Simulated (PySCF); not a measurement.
Run report: Sb, charges calculation

The run: charges calculation of Sb (1 atom in the cell). Method and program: Kohn-Sham DFT of a periodic cell in Gaussian orbitals, PBE0(a), DZVP-MOLOPT-HYB/GTH-HYB (UZH), no spin polarisation (PySCF 2.14.0).

The structure derives from an entry of the Crystallography Open Database. It belongs to a series of runs on one base structure; here: exact exchange share = 1.

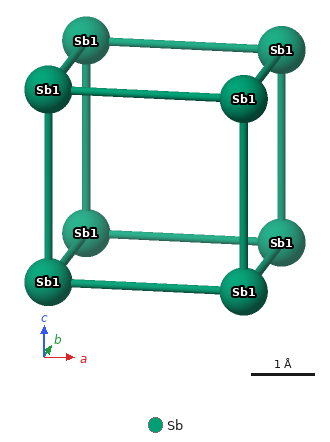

**Figure 1.** The structure (ball-and-stick view of the cell of the calculation, seen slightly off an axis; atoms are numbered from 1 in the order of the input). An atom can appear more than once, as a periodic image.

Input:
```python
import json
import numpy as np
from pyscf.pbc import gto, scf, dft, df

cell = gto.Cell()
cell.basis = 'DZVP-MOLOPT-HYB-GTH-q5'
cell.pseudo = 'GTH-HYB-q5'
cell.fromfile('POSCAR', format='poscar')
cell.ke_cutoff = 50  # hartree
cell.exp_to_discard = 0.02
cell.precision = 1e-08
cell.max_memory = 5880  # MB
cell.verbose = 4
cell.build()

res = {}
kpts = cell.make_kpts([4, 4, 4])
mf = dft.KRKS(cell, kpts, xc='1*HF + 0*GGA_X_PBE, GGA_C_PBE', exxdiv='ewald')
mf = mf.density_fit()
mf.with_df._cderi = 'cderi.h5'  # three-centre integrals saved by an earlier run on this cell, basis and mesh
mf.grids = dft.gen_grid.UniformGrids(cell)
mf = mf.smearing(sigma=0.00183747, method='fermi')  # hartree
mf.conv_tol = 1e-07
mf.max_cycle = 60

mf.kernel()
res.update(converged=bool(mf.converged), e_tot=mf.e_tot, nelec=cell.nelectron, nao=cell.nao, mesh=list(map(int, cell.mesh)), a=cell.lattice_vectors().tolist(), coords=cell.atom_coords().tolist(),
           mo_energy=[np.real(x).tolist() for x in mf.mo_energy], mo_occ=[np.real(x).tolist() for x in mf.mo_occ])
res.update(e_free=mf.e_free, e_zero=mf.e_zero)
res.update(kpts=cell.get_scaled_kpts(kpts).tolist())
res['parts'] = {k: float(np.real(v)) for k, v in mf.scf_summary.items() if np.isscalar(v)}
json.dump(res, open('results.json', 'w'))
if not mf.converged:
    raise SystemExit('SCF not converged')

print('levels (eV)')
for i, kp in enumerate(res['kpts'][:40]):
    print('k %7.4f %7.4f %7.4f  ' % tuple(kp), ' '.join('%.3f' % (x * 27.211386) for x in res['mo_energy'][i][:8]))

# Mulliken populations
dm, s = np.asarray(mf.make_rdm1()), np.asarray(mf.get_ovlp())
sites = cell.aoslice_by_atom()[:, 2:]
tot = np.einsum('kij,kji->i', dm, s).real / len(kpts)
res['mulliken'] = [cell.atom_charge(i) - tot[a0:a1].sum() for i, (a0, a1) in enumerate(sites)]
print('Mulliken charges', np.round(res['mulliken'], 5))
res['meta_lowdin'] = mf.mulliken_meta()[1].tolist()
res['done'] = True
json.dump(res, open('results.json', 'w'))
```

File POSCAR:
```
Sb
1.0
    3.1600000000      0.0000000000      0.0000000000
    0.0000000000      3.1600000000      0.0000000000
    0.0000000000      0.0000000000      3.1600000000
Sb
1
Direct
    0.0000000000      0.0000000000      0.0000000000
```

Run as:
```bash
OMP_NUM_THREADS=4 python -u run.py > log
```

What the program printed:
```
UserWarning: Electron number 5 and spin 0 are not consistent in cell

  warnings.warn('Electron number %d and spin %d are not consistent '
Discarded 0 diffused primitive functions, 0 contracted functions

******** <class 'pyscf.pbc.scf.smearing.SmearingKRKS'> ********
method = SmearingKRKS
initial guess = minao
damping factor = 0
level_shift factor = 0
DIIS = <class 'pyscf.scf.diis.CDIIS'>
diis_start_cycle = 1
diis_space = 8
diis_damp = 0
SCF conv_tol = 1e-07
SCF conv_tol_grad = None
SCF max_cycles = 60
direct_scf = True
direct_scf_tol = 1e-13

******** PBC SCF flags ********
N kpts = 64
Exchange divergence treatment (exxdiv) = ewald
    madelung (= occupied orbital energy shift) = 0.11878426952071987
    Total energy shift due to Ewald probe charge = -1/2 * Nelec*madelung = -0.296960673802
Smearing method = fermi
DF object = <pyscf.pbc.df.df.GDF object>
XC functionals = 1*HF + 0*GGA_X_PBE, GGA_C_PBE
small_rho_cutoff = 0
Uniform grid, mesh = [21 21 21]
Set gradient conv threshold to 0.000316228

******** <class 'pyscf.pbc.df.rsdf_builder._RSNucBuilder'> ********
mesh = [9 9 9] (729 PWs)
ke_cutoff = 8.856820121520917
omega = 0.37818801988561696
exclude_d_aux = False
exclude_dd_block = True
j2c_eig_always = False
has_long_range = True
nelec by numeric integration = 4.99999973360773
init E= -5.92632135499205
    sigma = 0.00183747  Optimized mu = 0.250386410381  entropy = 0.203142925563
nelec by numeric integration = 5.000000000000032
    Total E(T) = -5.49877207165685  Free energy = -5.49914534068829  E0 = -5.49895870617257
cycle= 1 E= -5.49877207165685  delta_E= 0.428  |g|= 0.614  |ddm|= 18.3
    sigma = 0.00183747  Optimized mu = 0.262971029796  entropy = 0.169479981224
nelec by numeric integration = 5.000000000000028
    Total E(T) = -5.50606407062146  Free energy = -5.50637548500256  E0 = -5.50621977781201
cycle= 2 E= -5.50606407062146  delta_E= -0.00729  |g|= 0.0879  |ddm|= 2.27
    sigma = 0.00183747  Optimized mu = 0.25629944097  entropy = 0.168960482251
nelec by numeric integration = 5.000000000000028
    Total E(T) = -5.50635123903895  Free energy = -5.50666169885627  E0 = -5.50650646894761
cycle= 3 E= -5.50635123903895  delta_E= -0.000287  |g|= 0.00874  |ddm|= 0.472
    sigma = 0.00183747  Optimized mu = 0.257744683008  entropy = 0.168960519751
nelec by numeric integration = 5.000000000000029
    Total E(T) = -5.50635538295841  Free energy = -5.50666584284463  E0 = -5.50651061290152
cycle= 4 E= -5.50635538295841  delta_E= -4.14e-06  |g|= 0.000857  |ddm|= 0.0744
    sigma = 0.00183747  Optimized mu = 0.257490467587  entropy = 0.168960509
nelec by numeric integration = 5.00000000000003
    Total E(T) = -5.50635542639759  Free energy = -5.50666588626406  E0 = -5.50651065633082
cycle= 5 E= -5.50635542639759  delta_E= -4.34e-08  |g|= 9.24e-05  |ddm|= 0.00834
    sigma = 0.00183747  Optimized mu = 0.257538192129  entropy = 0.168960510738
nelec by numeric integration = 5.000000000000028
    Total E(T) = -5.50635542682057  Free energy = -5.50666588669023  E0 = -5.5065106567554
Extra cycle  E= -5.50635542682057  delta_E= -4.23e-10  |g|= 2.68e-05  |ddm|= 0.000646
converged SCF energy = -5.50635542682057
levels (eV)
k  0.0000  0.0000  0.0000   -13.584 12.124 12.124 12.124 16.846 16.846 32.573 33.892
k  0.0000  0.0000  0.2500   -12.376 1.039 13.276 13.276 17.955 22.093 27.283 28.240
k  0.0000  0.0000  0.5000   -10.226 -4.286 15.046 15.046 19.335 24.228 24.228 26.381
k  0.0000  0.0000  0.7500   -12.376 1.039 13.276 13.276 17.955 22.093 27.283 28.240
k  0.0000  0.2500  0.0000   -12.376 1.039 13.276 13.276 17.955 22.093 27.283 28.240
k  0.0000  0.2500  0.2500   -11.135 1.968 3.119 14.419 19.853 22.576 28.483 29.012
k  0.0000  0.2500  0.5000   -8.888 -2.985 7.088 16.069 16.898 23.212 25.195 30.162
k  0.0000  0.2500  0.7500   -11.135 1.968 3.119 14.419 19.853 22.576 28.483 29.012
k  0.0000  0.5000  0.0000   -10.226 -4.286 15.046 15.046 19.335 24.228 24.228 26.381
k  0.0000  0.5000  0.2500   -8.888 -2.985 7.088 16.069 16.898 23.212 25.195 30.162
k  0.0000  0.5000  0.5000   -6.134 -0.975 -0.975 12.301 17.484 25.502 26.282 26.282
k  0.0000  0.5000  0.7500   -8.888 -2.985 7.088 16.069 16.898 23.212 25.195 30.162
k  0.0000  0.7500  0.0000   -12.376 1.039 13.276 13.276 17.955 22.093 27.283 28.240
k  0.0000  0.7500  0.2500   -11.135 1.968 3.119 14.419 19.853 22.576 28.483 29.012
k  0.0000  0.7500  0.5000   -8.888 -2.985 7.088 16.069 16.898 23.212 25.195 30.162
k  0.0000  0.7500  0.7500   -11.135 1.968 3.119 14.419 19.853 22.576 28.483 29.012
k  0.2500  0.0000  0.0000   -12.376 1.039 13.276 13.276 17.955 22.093 27.283 28.240
k  0.2500  0.0000  0.2500   -11.135 1.968 3.119 14.419 19.853 22.576 28.483 29.012
k  0.2500  0.0000  0.5000   -8.888 -2.985 7.088 16.069 16.898 23.212 25.195 30.162
k  0.2500  0.0000  0.7500   -11.135 1.968 3.119 14.419 19.853 22.576 28.483 29.012
k  0.2500  0.2500  0.0000   -11.135 1.968 3.119 14.419 19.853 22.576 28.483 29.012
k  0.2500  0.2500  0.2500   -9.867 3.306 3.306 7.996 21.723 22.776 22.776 29.366
k  0.2500  0.2500  0.5000   -7.518 -1.704 7.950 9.832 17.728 18.589 23.825 30.359
k  0.2500  0.2500  0.7500   -9.867 3.306 3.306 7.996 21.723 22.776 22.776 29.366
k  0.2500  0.5000  0.0000   -8.888 -2.985 7.088 16.069 16.898 23.212 25.195 30.162
k  0.2500  0.5000  0.2500   -7.518 -1.704 7.950 9.832 17.728 18.589 23.825 30.359
k  0.2500  0.5000  0.5000   -4.697 0.206 0.206 10.935 13.643 19.671 19.671 33.229
k  0.2500  0.5000  0.7500   -7.518 -1.704 7.950 9.832 17.728 18.589 23.825 30.359
k  0.2500  0.7500  0.0000   -11.135 1.968 3.119 14.419 19.853 22.576 28.483 29.012
k  0.2500  0.7500  0.2500   -9.867 3.306 3.306 7.996 21.723 22.776 22.776 29.366
k  0.2500  0.7500  0.5000   -7.518 -1.704 7.950 9.832 17.728 18.589 23.825 30.359
k  0.2500  0.7500  0.7500   -9.867 3.306 3.306 7.996 21.723 22.776 22.776 29.366
k  0.5000  0.0000  0.0000   -10.226 -4.286 15.046 15.046 19.335 24.228 24.228 26.381
k  0.5000  0.0000  0.2500   -8.888 -2.985 7.088 16.069 16.898 23.212 25.195 30.162
k  0.5000  0.0000  0.5000   -6.134 -0.975 -0.975 12.301 17.484 25.502 26.282 26.282
k  0.5000  0.0000  0.7500   -8.888 -2.985 7.088 16.069 16.898 23.212 25.195 30.162
k  0.5000  0.2500  0.0000   -8.888 -2.985 7.088 16.069 16.898 23.212 25.195 30.162
k  0.5000  0.2500  0.2500   -7.518 -1.704 7.950 9.832 17.728 18.589 23.825 30.359
k  0.5000  0.2500  0.5000   -4.697 0.206 0.206 10.935 13.643 19.671 19.671 33.229
k  0.5000  0.2500  0.7500   -7.518 -1.704 7.950 9.832 17.728 18.589 23.825 30.359
Mulliken charges [-0.]
 ** Mulliken pop on meta-lowdin orthogonal AOs **
 ** Mulliken pop  **
pop of  0 Sb 5s           1.69237
pop of  0 Sb 6s           0.03734
pop of  0 Sb 5px          1.07387
pop of  0 Sb 5py          1.07387
pop of  0 Sb 5pz          1.07387
pop of  0 Sb 6px          0.01360
pop of  0 Sb 6py          0.01360
pop of  0 Sb 6pz          0.01360
pop of  0 Sb 5dxy         0.00029
pop of  0 Sb 5dyz         0.00029
pop of  0 Sb 5dz^2        0.00350
pop of  0 Sb 5dxz         0.00029
pop of  0 Sb 5dx2-y2      0.00350
 ** Mulliken atomic charges  **
charge of    0Sb =     -0.00000
```

Summary:

| quantity | value |
| --- | --- |
| outcome | converged |
| space group (tolerance 0.01 Å) | Pm-3m (221) |
| electrons treated | 5 |
| free energy | −149.8440 eV |
| total energy | −149.8356 eV |
| Fermi energy | 7.008 eV |
| gap on the k-point mesh | none (metallic) |
| hardware | 4 threads of Intel Xeon (Emerald Rapids), 64 GiB of memory available, shared host |
| wall time | 52 s (CPU time 3.8 min) |
| peak memory | 0.6 GiB |

Remarks:

Points of doubt noted for this run: coarse mesh; mesh coarse for exact exchange. The k-point mesh is coarse for a cell of this size, so the results may not be converged.
